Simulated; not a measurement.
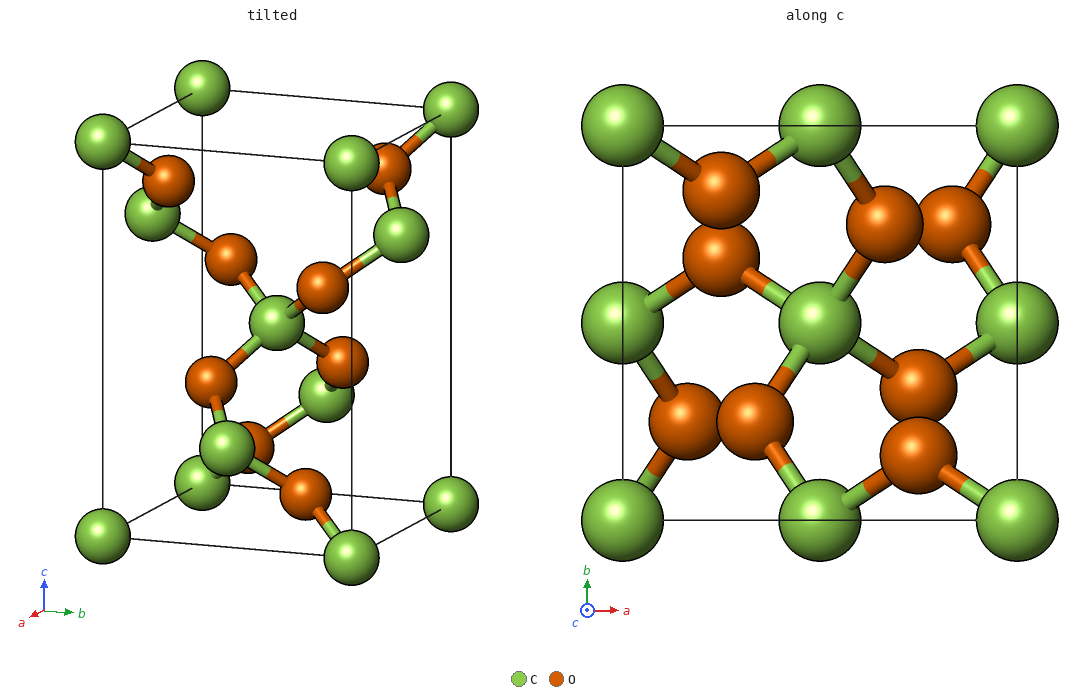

Shown here is a ball-and-stick view of the crystal, taken slightly off an axis and along the c axis. The lines enclose the conventional unit cell; boundary atoms appear with their images. Cell: a = 3.96 Å, b = 3.96 Å, c = 5.98 Å, α = 90.00°, β = 90.00°, γ = 90.00°.

Its origin is a measured structure from the Crystallography Open Database. Earlier steps of the study, as a rule a relaxation of our own, may have changed the cell and positions, so they can lie some per cent off the listed ones. An electronic-structure calculation with the program was run on it.

Caption:

Answer. It has the composition CO₂. The space group is I-42d (No. 122); the lattice is body-centred tetragonal. With Z = 4, the cell contains 4 C, 8 O. Each C has four O in a distorted tetrahedral arrangement at about 1.4 Å. About every O there are two C in a bent arrangement at about 1.4 Å. The bonds build a three-dimensional framework.

Calculation details: DFT PBE, scalar-relativistic, plane waves, PAW; a plane-wave cutoff of 420 eV, k-points about 0.22 Å⁻¹ apart, Gaussian smearing of 0.05 eV, no spin polarisation.

What does the calculation say: metal or gapped?

Answer. An insulator at this level, with a gap of 7.71 eV, indirect.

List the Bader charges.

Answer. C +2.02 e; O -1.01 e.

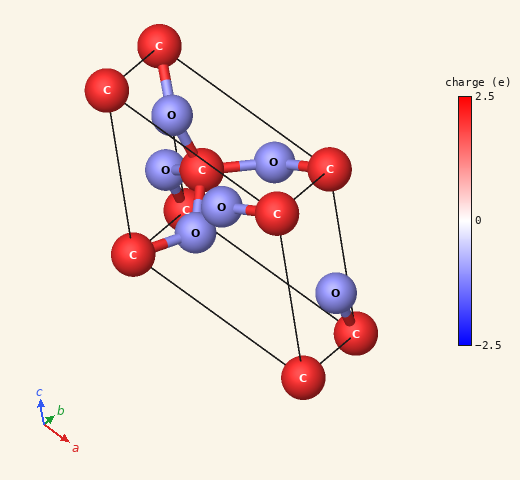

The atoms coloured by those charges. The run's cell of 6 atoms is drawn in a reduced setting, so axes and origin can differ from the first picture.

Are forces and stress small enough to call this relaxed?

Answer. Yes. All forces vanish to within 0.01 eV/Å. The pressure is 0.0 GPa, close to zero.

Time and hardware: the PBE single point behind this (6 atoms in its input) took 30 s of wall time on 4 threads of Arm Neoverse V1, with a peak memory of 0.5 GiB. Launch command: `dft run input.yaml --threads 4 --pin off --max-ram 7168MiB --backend cpu --events-out ev --progress --plain --runs-dir out`. The host was shared, and the program was a development build.
